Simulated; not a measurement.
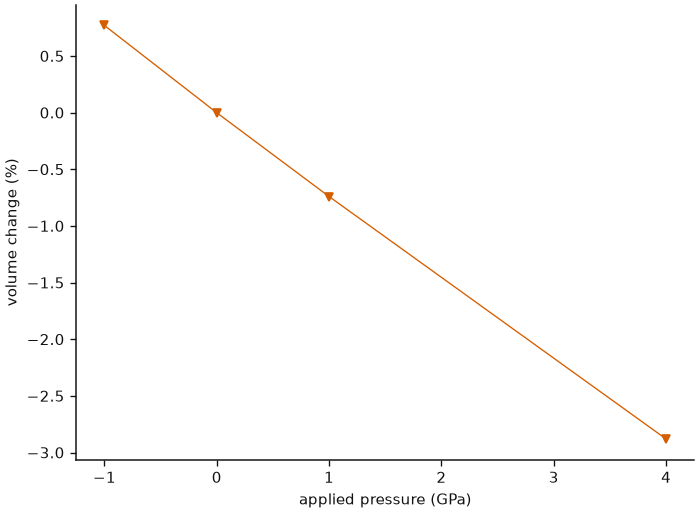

The plot gives the computed volume change against applied pressure for CoO, space group R3m (No. 160).

Starting cell:
```xyz
4
Lattice="1.6024 0.9251 5.0981 -1.6024 0.9251 5.0981 0.0000 -1.8502 5.0981" Properties=species:S:1:pos:R:3 pbc="T T T"
Co    0.0000    0.0000   15.2836
Co    0.0000    0.0000    7.6364
O     0.0000    0.0000    5.7461
O     0.0000    0.0000   13.3932
```

Calculation: volume, enthalpy and cell of a crystal along a series of hydrostatic pressures at zero temperature, keeping its symmetry; changes are against the given cell; the k mesh follows the cell and the gap; plane waves with PAW datasets, Γ-centred k mesh; energies extrapolated to zero smearing. Level: PBE, collinear spin. The state reached is antiferromagnetic.

- wave cutoff: 420 eV
- occupations: Gaussian
- k mesh at zero pressure: 12×12×12
- smearing width at zero pressure: 0.01 eV

From this curve and the settings, what does the calculation give for the change of a and enthalpy change at the same points?

The change of a falls from 0.29 % at applied pressure −1 GPa to −1.12 % at 4 GPa. The enthalpy change rises from −0.0710 eV/atom at applied pressure −1 GPa to 0.2792 eV/atom at 4 GPa.

| applied pressure (GPa) | change of a (%) | enthalpy change (eV/atom) |
| --- | --- | --- |
| −1 | 0.29 | −0.0710 |
| 0 | 0.00 | 0.0000 |
| 1 | −0.27 | 0.0705 |
| 4 | −1.12 | 0.2792 |

Keep in mind: a crossing between the sampled k points may be missed; another magnetic order may lie lower; anti translation declined.

Cost: 3 of the runs behind this (inputs of 4 atoms) needed 4.3 to 4.4 min of wall time each, on one thread of Arm Neoverse V1 or Intel Xeon at 2.7 GHz. Launch command: `dft run input.yaml --threads 1 --pin off --max-ram 2560MiB --backend cpu --events-out ev --progress --plain --runs-dir out`. The hosts were shared with other jobs. The program was a development build.
